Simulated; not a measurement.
System: BiTe.

```
Bi Te
1.0
     4.47991    0.00000    0.00000
    -2.23995    3.87971    0.00000
     0.00000    0.00000   25.06683
Bi Te
6 6
Direct
  0.00000 0.00000 0.12953
  0.00000 0.00000 0.87047
  0.33333 0.66667 0.29172
  0.66667 0.33333 0.70828
  0.66667 0.33333 0.46664
  0.33333 0.66667 0.53336
  0.33333 0.66667 0.06180
  0.66667 0.33333 0.93820
  0.66667 0.33333 0.21114
  0.33333 0.66667 0.78886
  0.00000 0.00000 0.36047
  0.00000 0.00000 0.63953
```

Space group P-3m1.

All numbers below come from an electronic-structure code, DFT PBE, scalar-relativistic, plane waves, PAW.

### Predict the valence pseudo-density and electron localisation function between the atoms.

Bi–Te (3.09 Å): ρ at the midpoint is about 0.28 e/Å³; the ELF peaks at about 0.65 in the valence shell of Te, 1.3 Å from its nucleus, and drops to about 0.35 between the two atoms.
Bi–Te (3.30 Å): ρ is about 0.19 e/Å³ halfway; the ELF peaks at about 0.65 in the valence shell of Te, 1.3 Å from its nucleus, and drops to about 0.30 between the two atoms.

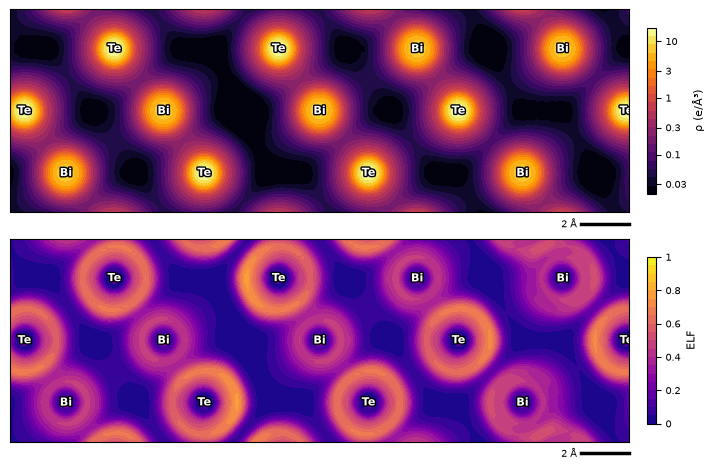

Computed valence pseudo-density and electron localisation function on the (110) plane of the conventional cell, in this order. 

The density is the valence pseudo-density of a PAW calculation; it isn't the true density close to the nuclei.

The PBE cell relaxation behind this (12 atoms in its input) needed 3.2 min of wall time on 2 threads of Arm Neoverse V2, with a peak memory of 1.6 GiB. Launch command: `dft run input.yaml --threads 2 --pin off --max-ram 5120MiB --backend cpu --events-out ev --progress --plain --runs-dir out`. The host was shared, so the time is rough. The program was a development build.
